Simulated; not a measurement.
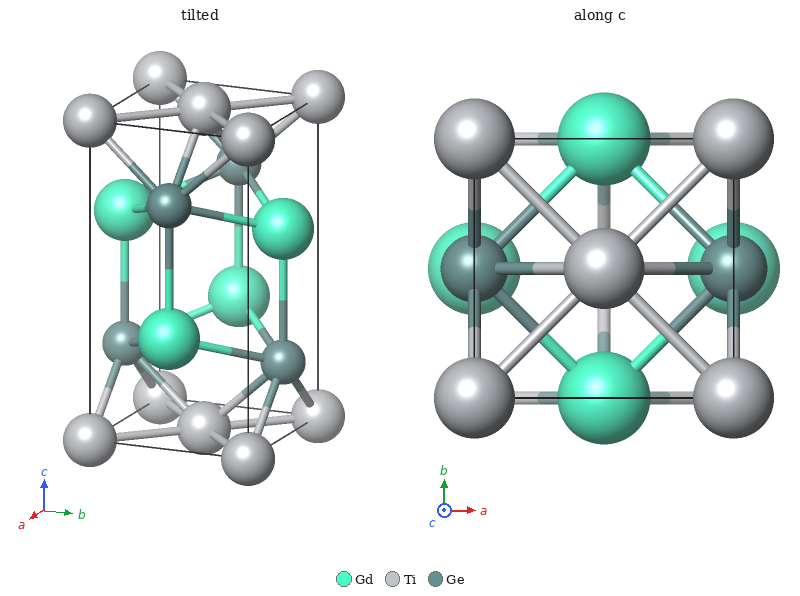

This ball-and-stick model is shown slightly off an axis and along the c axis. The conventional unit cell is drawn as a box.

GdTiGe, PbFCl type, space group P4/nmm (No. 129), a = 4.070 Å, b = 4.070 Å, c = 7.808 Å, α = 90.00°, β = 90.00°, γ = 90.00°. Provenance: a structure as deposited in the Crystallography Open Database. Earlier steps of the study may have refined or changed the cell and positions. The program was used for an electronic-structure calculation on it.

This one geometry was computed with an electronic-structure code (DFT, plane waves, PAW) at four levels of theory: PBEsol, LDA, r2SCAN and PBE with spin-orbit coupling.

Question: Which level gives the highest pressure at this volume, and what does that say about its equilibrium volume?

Answer: Highest: r2SCAN (-0.2 GPa) and PBE with spin-orbit coupling (-0.1 GPa), which points to the largest equilibrium volume. Lowest, with the smallest volume: LDA (-6.5 GPa). Levels within 0.5 GPa of each other can't be told apart.

Question: How does the band gap change with the level of theory?

Answer: All levels give a metal.

Question: Collect the results in a table.

Answer:
| level | cutoff (eV) | k-mesh of the run's cell | gap (eV) | pressure (GPa) | absolute moment (μB/atom) |
| --- | --- | --- | --- | --- | --- |
| PBEsol | 420 | 8×8×4 | metal | -3.7 | 2.71 |
| LDA | 420 | 8×8×4 | metal | -6.5 | 2.64 |
| r2SCAN | 500 | 8×8×4 | metal | -0.2 | 2.94 |
| PBE with spin-orbit coupling | 420 | 8×8×4 | metal | -0.1 | 2.71 |

Gaps are taken on the k-mesh or band path of each run.

Wall times with 6 atoms in the input: LDA single point, 23 s; PBEsol single point, 24 s; r2SCAN single point, 78 s; PBE single point with spin-orbit coupling, 3.8 min. They ran on 4 threads of Intel Xeon Platinum 8259CL (Skylake/Cascade Lake). Launch command: `dft run input.yaml --threads 4 --pin off --max-ram 8192MiB --backend cpu --events-out ev --progress --plain --runs-dir out`. This isn't a like-for-like benchmark. The hosts were shared, and the program was a development build.
